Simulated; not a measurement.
Run report: Os, single-point calculation

Os (Fm-3m, 1 atom in the cell), computed with DFT PBEsol, scalar-relativistic, plane waves, PAW, no spin polarisation.

The structure derives from an entry of the Crystallography Open Database. It belongs to a series of runs on one base structure; here: strain +0.015 along x and y, +0.015 along z, atoms carried along. Figures and captions count atoms from 1; the log counts them from 0 in places.

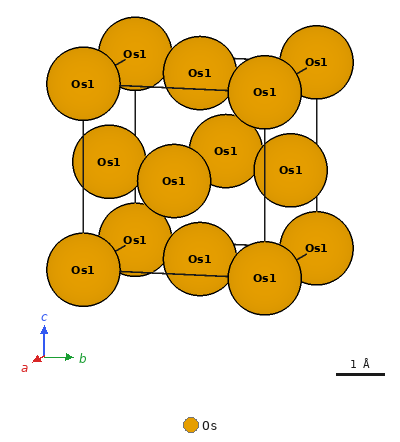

Fig. 1: The structure (spheres-only view of the cell 4 times as large as that of the calculation, set on its symmetry axes, seen slightly off an axis; atoms are numbered from 1 in the order of the input). An atom can appear more than once, as a periodic image.

Results in brief

```json
{"quantity": "outcome", "value": "converged"}
{"quantity": "space group (tolerance 0.01 Å)", "value": "Fm-3m (225)"}
{"quantity": "electrons treated", "value": "16"}
{"quantity": "free energy", "value": "−11250.7551 eV"}
{"quantity": "Fermi energy", "value": "22.926 eV"}
{"quantity": "gap on the k-point mesh", "value": "none (metallic)"}
{"quantity": "pressure", "value": "−32.98 GPa"}
{"quantity": "largest force (length of the vector)", "value": "under 0.001 eV/Å"}
{"quantity": "hardware", "value": "1 thread of Arm Neoverse V2, 24 GiB of memory available, shared host"}
{"quantity": "wall time", "value": "2.5 s"}
{"quantity": "peak memory", "value": "0.3 GiB"}
```

Notes

Spin–orbit coupling is left out, which matters for Os. The cell is under a tension of 33 GPa at this level, so it is not at its volume of zero pressure.

Input file
```yaml
crystal:
  lattice:
    - [0.0, 1.974175, 1.974175]
    - [1.974175, 0.0, 1.974175]
    - [1.974175, 1.974175, 0.0]
  atoms:
    - { symbol: Os, position: [0.0, 0.0, 0.0] }
basis:
  ecutwfc: 420
kpoints:
  mp_grid: { grid: [20, 20, 20] }
hamiltonian:
  xc: pbesol
scf:
  occupations: { method: gaussian, width: 0.15 }
output:
  forces: true
  stress: true
  eigenvalues: true
  write_density: true
  write_potential: true
  elf: true
  volumetric_format: npy
```

Command:
```bash
dft run input.yaml --threads 1 --pin off --max-ram 2560MiB --backend cpu --events-out ev --progress --plain --runs-dir out
```

What the program printed
```
Engine: dft, aarch64-unknown-linux-gnu
Pseudopotentials: kind: paw
Pseudopotential: Os, paw, valence charge 16, recommended cutoff 420 eV (normal), Os.paw
Functional definition: PBEsol
  exchange = pbesol_x
  correlation = pbesol_c
Crystal: 1 atoms, lattice volume = 15.388 Å³
Basis set: ecut = 420 eV, 307 PW (Γ), exchange–correlation on 40×40×40 points (8 copies of the dense FFT grid, shifted against one another)
Bands: 12, of which v1, the nominal top of the filled ones, is band 8 counted from 1 (7 counted from 0)
Symmetry: 48 space group operations
Space group: Fm-3m (ITA 225), of the structure as read, at distance tolerance 2.5e-5 Å
k-points: 256 of 8000
Non-local potential: Os, projectors of the file, l = 0: 3, l = 1: 2, l = 2: 2, l = 3: 1
PAW form: soft (Blöchl's): semilocal exchange-correlation on the pseudo side does not see the compensation charge
PAW frozen core: Os, regenerated for the run's functional, and the local potential with it (the file was generated under x = pbe(κ = 0.804, μ = 0.2195149727645171), c = pbe(β = 0.06672455060314922))
PAW one-centre angular grid: Os, 590 points (default); XC on 64 Gauss nodes
Initial density: superposition of atomic densities (neutral atoms: chi_scale 0, normalization atom), corrected by the library's trained network
Initial wavefunctions: pseudopotential atomic-orbital guess
Functional: x = pbesol(κ = 0.804, μ = 0.12345679012345678), c = pbesol(β = 0.046)
SCF iter   1: F=—  HF=-11250.755555 eV  |F-HF|=—  |Δ(HF+E_count)|=         —  Δρ=6.23e-3  dr2=1.86e-3  ethr=1.77e-3  ⟨swp⟩=5.0  Hψ=15441  notcnv=0
preconditioner: auto → none  [metal: Δε(μ)=0.013 eV  Ē_g=10.997 eV  σ=0.150 eV  W_gap=0.05  n_scr=0 (ndim 8)  ℏωp=26.8 eV  f_vac=0.000  D(μ)=1.13/eV (n_scr^D=14)]
SCF iter   2: F=—  HF=-11250.754888 eV  |F-HF|=—  |Δ(HF+E_count)|=   6.67e-4  Δρ=2.81e-3  dr2=1.99e-4  ethr=1.16e-5  ⟨swp⟩=2.4  Hψ=6490  notcnv=0
SCF iter   3: F=—  HF=-11250.755039 eV  |F-HF|=—  |Δ(HF+E_count)|=   1.51e-4  Δρ=8.37e-4  dr2=1.71e-5  ethr=1.24e-6  ⟨swp⟩=1.0  Hψ=3043  notcnv=0
SCF iter   4: F=—  HF=-11250.755051 eV  |F-HF|=—  |Δ(HF+E_count)|=   1.26e-5  Δρ=4.49e-5  dr2=7.04e-8  ethr=1.07e-7  ⟨swp⟩=1.6  Hψ=3715  notcnv=0
iter 5 did not close the SCF: its close was put off for the readings that it lacked (scf_convergence_deferred on its scf_iter line)
SCF iter   5: F=-11250.755051 eV  HF=-11250.755051 eV  |F-HF|=5.06e-10  |Δ(HF+E_count)|=   6.05e-8  Δρ=3.00e-6  dr2=8.07e-10  ethr=4.40e-10  ⟨swp⟩=2.2  Hψ=4933  notcnv=0
SCF iter   6: F=-11250.755051 eV  HF=-11250.755051 eV  |F-HF|=5.46e-12  |Δ(HF+E_count)|=  1.96e-10  Δρ=4.12e-7  dr2=6.26e-12  ethr=5.05e-12  ⟨swp⟩=4.2  Hψ=14263  notcnv=0
the search or the solves at the SCF's close seem to have found levels that the self-consistency loop had missed (the run counts 1). By its estimate they hold under 1e-12 electrons; where the run keeps them, the occupations were computed again with them
SCF 1 converged in 6 iterations: F = -11250.755051 eV  dr2 = 6.26e-12
  greatest PAW one-centre occupation: 1.000 electrons in one spin orbital (limit 2), on the Os atom at site 0 (counted from 0), in its partial waves of l = 0
SCF converged after 6 iterations
Free energy (F): -11250.755051 eV
Harris-Foulkes:  -11250.755051 eV  (|F-HF|=5.46e-12)
Internal energy: -11250.742316 eV  (E = F + TS)
E sigma→0 (E₀):  -11250.748684 eV
Entropy (-TS):   -0.012735 eV (-12.735 meV/atom)
Fermi energy:    22.925739 eV
--- Per-component energies (eV) ---
  E_band       = -108.013432
  E_kinetic    = 558.317819
  E_local      = -879.256070  (includes V_loc(G=0)·N_el)
  E_nonlocal   = 0.573525
  E_hartree    = 352.681260
  E_xc         = -263.647954
  E_vxc        = -281.668210  (∫ρ·V_xc dr)
  E_paw        = -8879.369845  (= ΣΔE_a)
  E_vpaw       = -211.342880  (= ΣTr[D̂ρ^β])
  E_aug_tail   = -0.000072  (compensation charges beyond the density's cutoff)
  E_ewald      = -2140.288910
  E_core_change = 0.247933  (= ΣΔE_core)
  E_smearing   = -0.012735  (= −TS)
  E_closure    = 0.000000  (closes the sum)
  Σ components = -11250.755051   (vs F -11250.755051, Δ=0.00e0)
--- Forces (eV/Å), atoms counted from 1 ---
  atom   1  Os    -0.00000000    -0.00000000    -0.00000000
  max |Σ_I F_I| component: 1.73e-31 eV/Å
--- Stress (GPa, compression-positive) ---
      -32.982230      -0.000000       0.000000
       -0.000000     -32.982230      -0.000000
       -0.000000      -0.000000     -32.982230
  P = ⅓ Tr σ = -32.9822 GPa (-329.822 kbar)
--- Band table (eV; the first three rows and the last of 256) ---
  k-point 0: bands = ["-63.4626", "-22.4361", "-22.4361", "-22.4361", "12.8409", "20.2778", "20.2778", "20.2778", "22.9391", "22.9391", "36.3365", "41.5247"]
  k-point 1: bands = ["-63.4610", "-22.4560", "-22.4388", "-22.4388", "12.9479", "20.2143", "20.3253", "20.3253", "22.9053", "22.9053", "36.5289", "41.0084"]
  k-point 2: bands = ["-63.4564", "-22.5135", "-22.4467", "-22.4467", "13.2604", "20.0454", "20.4534", "20.4534", "22.8256", "22.8256", "37.0676", "39.9141"]
  k-point 255: bands = ["-63.3765", "-22.9506", "-22.9506", "-22.7323", "17.8128", "19.2004", "19.2004", "22.2102", "25.6230", "31.2912", "32.1840", "32.1840"]
```

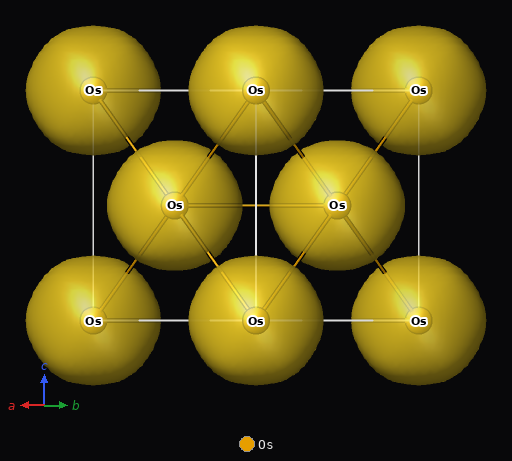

Fig. 2: Isosurface of the valence electron density at 0.5 e/Å³ (yellow), seen along [110]. Sticks mark near contacts. The outline is the cell set on symmetry axes. At this value the density breaks into separate islands; it holds about 80 % of the electrons treated as valence (semicore included). It is pinched off along the Os–Os (2.79 Å) contacts. On the grid the lowest density along these lines, outside the cores, is 0.4 e/Å³ (Os–Os, 2.79 Å). The plotted fields are those of the smooth pseudo-waves, so they aren't physical inside the PAW spheres.

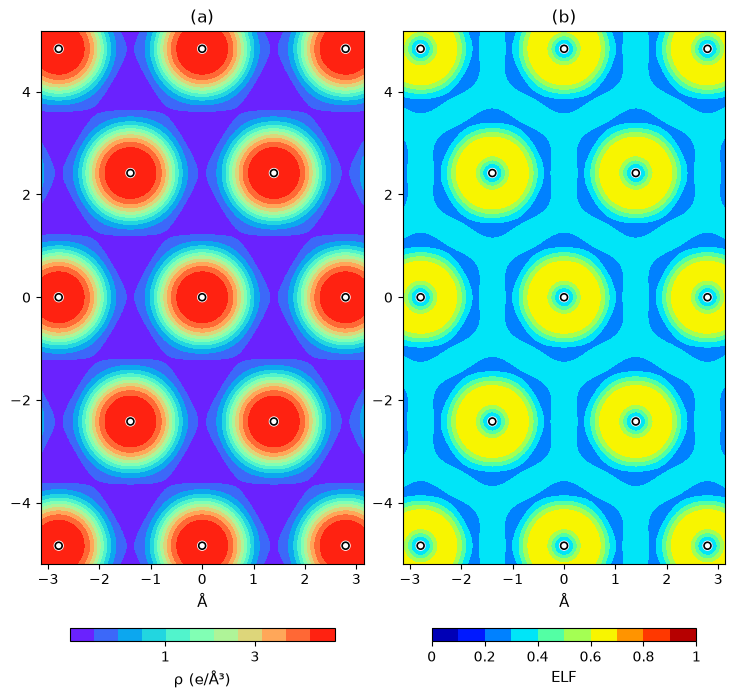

Fig. 3: (a) valence electron density; (b) ELF on the (111) plane of the conventional cell. Circles mark the nuclei in the plane (Os). The section cuts through Os sites. Os–Os (2.79 Å): ρ at the midpoint is about 0.41 e/Å³; the ELF is about 0.40 at the midpoint (metallic bonding. Away from the nuclei the density in this plane falls to 0.31 e/Å³ at its lowest. The strong features right at Os lie inside the PAW spheres (semicore, d or f shells) and say nothing about bonding.

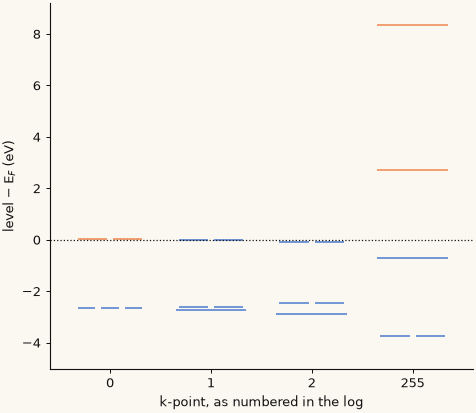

Fig. 4: Kohn–Sham levels near the Fermi level (dotted) at the few k-points that the log prints; levels within 0.02 eV of each other stand side by side. The system is metallic on the full mesh.
